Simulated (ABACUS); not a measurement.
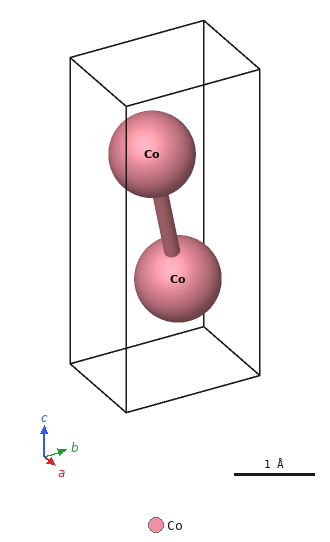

*The structure (ball-and-stick view of the cell of the calculation, seen slightly off an axis).*

## Co: single-point calculation at one volume of an equation of state (part 1 of 2)

Co (P6₃/mmc, 2 atoms in the cell), computed with Kohn-Sham DFT of a periodic cell, PBE, PseudoDojo NC SR 0.4.1 PBE standard, spin-polarised (ABACUS 3.10.1).

The structure derives from a Materials Project entry. It belongs to a series of runs on one base structure; here: volume scaled by 0.96.

## Log
```
ABACUS v3.10.1

               Atomic-orbital Based Ab-initio Computation at UStc

 ------------------------------------------------------------------------------------

 READING GENERAL INFORMATION
                           global_out_dir = OUT.Co/
                           global_in_card = INPUT
                               pseudo_dir = ./
                              orbital_dir = ./
                                    DSIZE = 4
                                    GSIZE = 1

 READING UNITCELL INFORMATION
                                    ntype = 1
                  lattice constant (Bohr) = 1.88973
              lattice constant (Angstrom) = 1

 READING ATOM TYPE 1
                               atom label = Co
                      L=0, number of zeta = 3
                      L=1, number of zeta = 2
                      L=2, number of zeta = 2
                      L=3, number of zeta = 1
             number of atom for this type = 2
               magnetization of element 1 = 2

                        TOTAL ATOM NUMBER = 2
DIRECT COORDINATES
    atom                   x                   y                   z     mag                  vx                  vy                  vz
taud_Co1            0.6666666667        0.3333333333        0.7500000000  2.0000        0.0000000000        0.0000000000        0.0000000000
taud_Co2            0.3333333333        0.6666666667        0.2500000000  2.0000        0.0000000000        0.0000000000        0.0000000000

                          Volume (Bohr^3) = 137.862
                             Volume (A^3) = 20.429

 Lattice vectors: (Cartesian coordinate: in unit of a_0)
             +2.43859                  +0                  +0
              -1.2193            +2.11188                  +0
                   +0                  +0             +3.9668
 Reciprocal vectors: (Cartesian coordinate: in unit of 2 pi/a_0)
            +0.410073           +0.236756                  -0
                   -0           +0.473511                  -0
                   +0                  -0           +0.252093
 The esolver type has been set to : ksdft_lcao

                PAO radial cut off (Bohr) = 10

 Read in pseudopotential file is Co.upf
                     pseudopotential type = NC
          exchange-correlation functional = PBE
                 nonlocal core correction = 1
                        valence electrons = 17
                                     lmax = 2
                           number of zeta = 4
                     number of projectors = 6
                           L of projector = 0
                           L of projector = 0
                           L of projector = 1
                           L of projector = 1
                           L of projector = 2
                           L of projector = 2
     initial pseudo atomic orbital number = 20
 The readin total magnetization is 4

 SETUP THE ELECTRONS NUMBER
            electron number of element Co = 17
      total electron number of element Co = 34
            AUTOSET number of electrons:  = 34
                           occupied bands = 17
                                   NLOCAL = 52
                                   NBANDS = 23
                                   NBANDS = 23
                                   NLOCAL = 52

%%%%%%%%%%%%%%%%%%%%%%%%%%%%%%%%%%%%%%%%%%%%%%%%%%%%%%%%%%%%%%%%%%%%%%%%%%%%%%%%%%%%%%%%%%%%%%%%%%%%%%%%%%
 Warning: the number of valence electrons in pseudopotential > 9 for Co: [Ar] 3d7 4s2
 Pseudopotentials with additional electrons can yield (more) accurate outcomes, but may be less efficient.
 If you're confident that your chosen pseudopotential is appropriate, you can safely ignore this warning.
%%%%%%%%%%%%%%%%%%%%%%%%%%%%%%%%%%%%%%%%%%%%%%%%%%%%%%%%%%%%%%%%%%%%%%%%%%%%%%%%%%%%%%%%%%%%%%%%%%%%%%%%%%

 SETUP THE PLANE WAVE BASIS
 energy cutoff for charge/potential (unit:Ry) = 400
            fft grid for charge/potential = [ 30, 30, 48 ]
                        fft grid division = [ 5, 5, 4 ]
        big fft grid for charge/potential = [ 6, 6, 12 ]
                                     nbxx = 108
                                     nrxx = 10800

 SETUP PLANE WAVES FOR CHARGE/POTENTIAL
                    number of plane waves = 18629
                         number of sticks = 583

 PARALLEL PW FOR CHARGE/POTENTIAL
     PROC   COLUMNS(POT)             PW
        1            146           4660
        2            146           4658
        3            145           4653
        4            146           4658
 --------------- sum -------------------
        4            583          18629
                            number of |g| = 880
                                  max |g| = 36.1754
                                  min |g| = 0

----------- Double Check Mixing Parameters Begin ------------
mixing_type: broyden
mixing_beta: 0.4
mixing_gg0: 1
mixing_gg0_min: 0.1
mixing_beta_mag: 1.6
mixing_gg0_mag: 0
mixing_ndim: 8
----------- Double Check Mixing Parameters End ------------

 LATTICE VECTORS: (CARTESIAN COORDINATE: IN UNIT OF A0)
             +2.43859                  +0                  +0
              -1.2193            +2.11188                  +0
                   +0                  +0             +3.9668
                       right hand lattice = 1
                                   NORM_A = 2.43859
                                   NORM_B = 2.43859
                                   NORM_C = 3.9668
                           ALPHA (DEGREE) = 90
                           BETA  (DEGREE) = 90
                           GAMMA (DEGREE) = 120

 The lattice vectors have been changed (STRU_SIMPLE.cif)

(for optimal symmetric configuration:)
                             BRAVAIS TYPE = 4
                     BRAVAIS LATTICE NAME = 04. Hexagonal cell
                                    ibrav = 4
                                    IBRAV = 4
                                  BRAVAIS = HEXAGONAL CELL
                       LATTICE CONSTANT A = 2.43859
                                C/A RATIO = 1.62668
Original cell was already a primitive cell.
                        ROTATION MATRICES = 24
              PURE POINT GROUP OPERATIONS = 12
                   SPACE GROUP OPERATIONS = 24
                                       C2 = 3
                                       C3 = 2
                                       C4 = 0
                                       C6 = 0
                                       S1 = 3
                                       S3 = 0
                                       S4 = 0
                                       S6 = 2
                              POINT GROUP = D_3d
                                       C2 = 7
                                       C3 = 2
                                       C4 = 0
                                       C6 = 2
                                       S1 = 7
                                       S3 = 2
                                       S4 = 0
                                       S6 = 2
               POINT GROUP IN SPACE GROUP = D_6h

 SETUP K-POINTS
                                    nspin = 2
                   Input type of k points = Monkhorst-Pack(Gamma)
                                   nkstot = 1008
                       right hand lattice = 1
(for reciprocal lattice: )
                             BRAVAIS TYPE = 4
                     BRAVAIS LATTICE NAME = 04. Hexagonal cell
                                    ibrav = 4
                       right hand lattice = 1
(for k-lattice: )
                             BRAVAIS TYPE = 4
                     BRAVAIS LATTICE NAME = 04. Hexagonal cell
                                    ibrav = 4
                       right hand lattice = 1
                        ROTATION MATRICES = 24
                               nkstot_ibz = 76
K-POINTS REDUCTION ACCORDING TO SYMMETRY
     IBZ    DIRECT_X    DIRECT_Y    DIRECT_Z  WEIGHT  ibz2bz
       1  0.00000000  0.00000000  0.00000000  0.0010       0
       2 -0.08333333  0.08333333  0.00000000  0.0060       1
       3 -0.16666667  0.16666667  0.00000000  0.0060       2
       4 -0.25000000  0.25000000  0.00000000  0.0060       3
       5 -0.33333333  0.33333333  0.00000000  0.0060       4
       6 -0.41666667  0.41666667  0.00000000  0.0060       5
       7  0.50000000  0.50000000  0.00000000  0.0030       6
       8 -0.08333333  0.16666667  0.00000000  0.0060      13
       9 -0.16666667  0.25000000  0.00000000  0.0119      14
      10 -0.25000000  0.33333333  0.00000000  0.0119      15
      11 -0.33333333  0.41666667  0.00000000  0.0119      16
      12  0.50000000  0.41666667  0.00000000  0.0119      17
      13 -0.16666667  0.33333333  0.00000000  0.0060      26
      14 -0.25000000  0.41666667  0.00000000  0.0119      27
      15  0.50000000  0.33333333  0.00000000  0.0119      28
      16  0.41666667  0.41666667  0.00000000  0.0060      29
      17  0.50000000  0.25000000  0.00000000  0.0060      39
      18  0.41666667  0.33333333  0.00000000  0.0119      40
      19  0.33333333  0.33333333  0.00000000  0.0020      52
      20  0.00000000  0.00000000  0.14285714  0.0020     144
      21 -0.08333333  0.08333333  0.14285714  0.0119     145
      22 -0.16666667  0.16666667  0.14285714  0.0119     146
      23 -0.25000000  0.25000000  0.14285714  0.0119     147
      24 -0.33333333  0.33333333  0.14285714  0.0119     148
      25 -0.41666667  0.41666667  0.14285714  0.0119     149
      26  0.50000000  0.50000000  0.14285714  0.0060     150
      27 -0.08333333  0.16666667  0.14285714  0.0119     157
      28 -0.16666667  0.25000000  0.14285714  0.0238     158
      29 -0.25000000  0.33333333  0.14285714  0.0238     159
      30 -0.33333333  0.41666667  0.14285714  0.0238     160
[... 46 further k points ...]

                               nkstot now = 76
[... K-POINTS DIRECT COORDINATES: 76 rows ...]

           k-point number in this process = 76
       minimum distributed K point number = 76
[... stars of the k points ...]
                             nks(nspin=2) = 152
                          nkstot(nspin=2) = 152

[... K-POINTS CARTESIAN COORDINATES: 152 rows ...]

[... K-POINTS DIRECT COORDINATES: 152 rows ...]

 SETUP PLANE WAVES FOR WAVE FUNCTIONS
     energy cutoff for wavefunc (unit:Ry) = 100
              fft grid for wave functions = [ 30, 30, 48 ]
                    number of plane waves = 3441
                         number of sticks = 199

 PARALLEL PW FOR WAVE FUNCTIONS
     PROC   COLUMNS(POT)             PW
        1             50            860
        2             50            860
        3             50            862
        4             49            859
 --------------- sum -------------------
        4            199           3441

 SET NONLOCAL PSEUDOPOTENTIAL PROJECTORS
 max number of nonlocal projetors among all species is 6

 -------------------------------------------
 SELF-CONSISTENT
 -------------------------------------------

 SETUP SEARCHING RADIUS FOR PROGRAM TO SEARCH ADJACENT ATOMS
                  longest orb rcut (Bohr) = 7
   longest nonlocal projector rcut (Bohr) = 1.7
                     search radius (Bohr) = 17.4
              searching radius is (Bohr)) = 17.4
         searching radius unit is (Bohr)) = 1.89
                         PeriodicBoundary = 1
                        Radius(unit:lat0) = 9.21
                                   glayer = [ 6, 6, 4 ]
                             glayer_minus = [ 5, 5, 3 ]

Find the coordinate range of the input atom(unit:lat0).
                                  min_tau = [ -18.3, -9.86, -10.9 ]
                                  max_tau = [ 19.5, 12, 14.9 ]
                                BoxNumber = [ 11, 11, 7 ]

 SETUP EXTENDED REAL SPACE GRID FOR GRID INTEGRATION
                          real space grid = [ 30, 30, 48 ]
                 big cell numbers in grid = [ 6, 6, 12 ]
             meshcell numbers in big cell = [ 5, 5, 4 ]
                        extended fft grid = [ 11, 11, 12 ]
                dimension of extened grid = [ 29, 29, 37 ]
                            UnitCellTotal = 100
              Atom number in sub-FFT-grid = 2
    Local orbitals number in sub-FFT-grid = 52
                                ParaV.nnr = 76726
                                 init_chg = atomic

 LCAO ALGORITHM --------------- ION=   1  ELEC=   1--------------------------------
          total magnetism (Bohr mag/cell) = 3.18467
       absolute magnetism (Bohr mag/cell) = 3.26337
                        nelec for spin up = 18.5923
                      nelec for spin down = 15.4077

 Density error is 0.0340313125745
----------------------------------------------------------
     Energy           Rydberg                 eV
----------------------------------------------------------
 E_KohnSham     -612.1260882693      -8328.4026949131
 E_Harris       -614.4725360948      -8360.3277554002
 E_Fermi        1.5366811195         20.9076192342
----------------------------------------------------------

 LCAO ALGORITHM --------------- ION=   1  ELEC=   2--------------------------------
          total magnetism (Bohr mag/cell) = 3.06237
       absolute magnetism (Bohr mag/cell) = 3.3972
                        nelec for spin up = 18.5312
                      nelec for spin down = 15.4688

 Density error is 0.0150448064886
----------------------------------------------------------
     Energy           Rydberg                 eV
----------------------------------------------------------
 E_KohnSham     -612.1362700234      -8328.5412247842
 E_Harris       -611.6777975337      -8322.3033865487
 E_Fermi        1.5106102252         20.5529065202
----------------------------------------------------------

 LCAO ALGORITHM --------------- ION=   1  ELEC=   3--------------------------------
          total magnetism (Bohr mag/cell) = 3.11934
       absolute magnetism (Bohr mag/cell) = 3.41632
                        nelec for spin up = 18.5597
                      nelec for spin down = 15.4403

 Density error is 0.00326438434305
----------------------------------------------------------
     Energy           Rydberg                 eV
----------------------------------------------------------
 E_KohnSham     -612.1364991045      -8328.5443415929
 E_Harris       -612.0325259931      -8327.1297148387
 E_Fermi        1.5144588621         20.6052699116
----------------------------------------------------------

 LCAO ALGORITHM --------------- ION=   1  ELEC=   4--------------------------------
          total magnetism (Bohr mag/cell) = 3.14383
       absolute magnetism (Bohr mag/cell) = 3.43201
                        nelec for spin up = 18.5719
                      nelec for spin down = 15.4281

 Density error is 0.00162556890463
----------------------------------------------------------
     Energy           Rydberg                 eV
----------------------------------------------------------
 E_KohnSham     -612.1365308737      -8328.5447738351
 E_Harris       -612.1732969070      -8329.0450013811
 E_Fermi        1.5162145919         20.6291578401
----------------------------------------------------------

 LCAO ALGORITHM --------------- ION=   1  ELEC=   5--------------------------------
          total magnetism (Bohr mag/cell) = 3.14302
       absolute magnetism (Bohr mag/cell) = 3.43518
                        nelec for spin up = 18.5715
                      nelec for spin down = 15.4285

 Density error is 0.000735977706212
----------------------------------------------------------
     Energy           Rydberg                 eV
----------------------------------------------------------
 E_KohnSham     -612.1365354532      -8328.5448361425
 E_Harris       -612.1320894430      -8328.4843450706
 E_Fermi        1.5158758722         20.6245493226
----------------------------------------------------------

 LCAO ALGORITHM --------------- ION=   1  ELEC=   6--------------------------------
          total magnetism (Bohr mag/cell) = 3.14329
       absolute magnetism (Bohr mag/cell) = 3.43435
                        nelec for spin up = 18.5716
                      nelec for spin down = 15.4284

 Density error is 0.000151826652573
```

Launch command: `OMP_NUM_THREADS=1 mpirun -np 4 abacus > log`.
